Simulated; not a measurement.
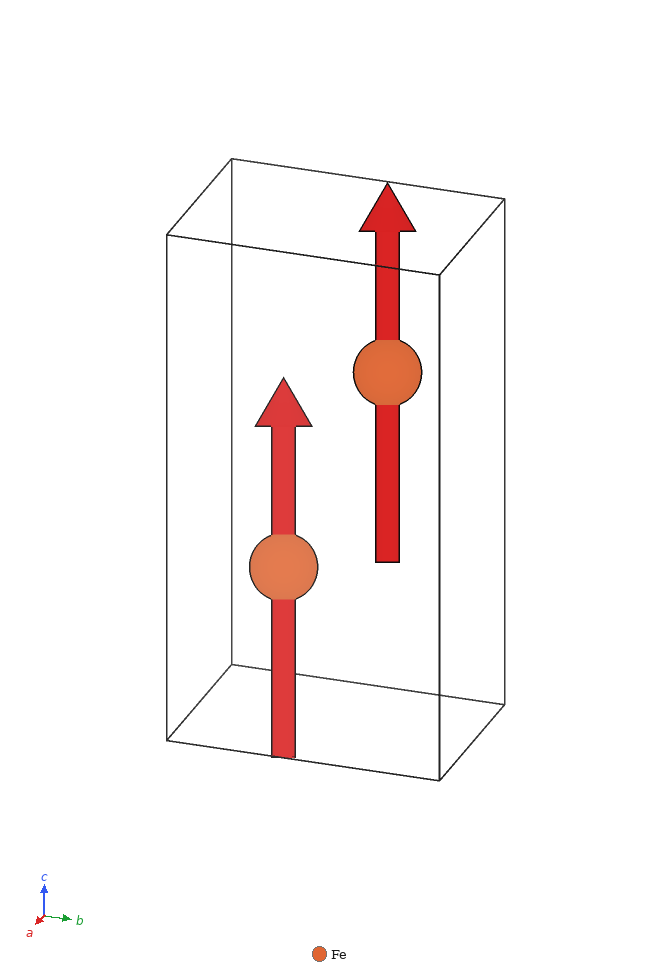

Drawn in the ball-and-stick manner and seen slightly off an axis. The wireframe shows the simulation cell. Arrows are the site magnetic moments above 0.25 μB; longer means larger, and red and blue are up and down (without spin-orbit coupling the axis itself is arbitrary).

This is the state reached for Fe. Level of theory: DFT PBE, scalar-relativistic, plane waves, PAW. Settings were a cutoff energy of 420 eV, a 20×18×10 grid in reciprocal space, Gaussian smearing of 0.1 eV, collinear spins.

**How are the moments ordered?**

Ferromagnetic (within this cell). Site moments: 2 Fe +2.2 μB. The net spin moment of the whole cell is 4.3 μB.

It derives from a structure listed in the Materials Project. The geometry was optimised with DFT PBE, scalar-relativistic, plane waves, PAW.

The PBE cell relaxation behind this (2 atoms in its input) took 27 min of wall time on one thread (processor not recorded). The program was a development build.
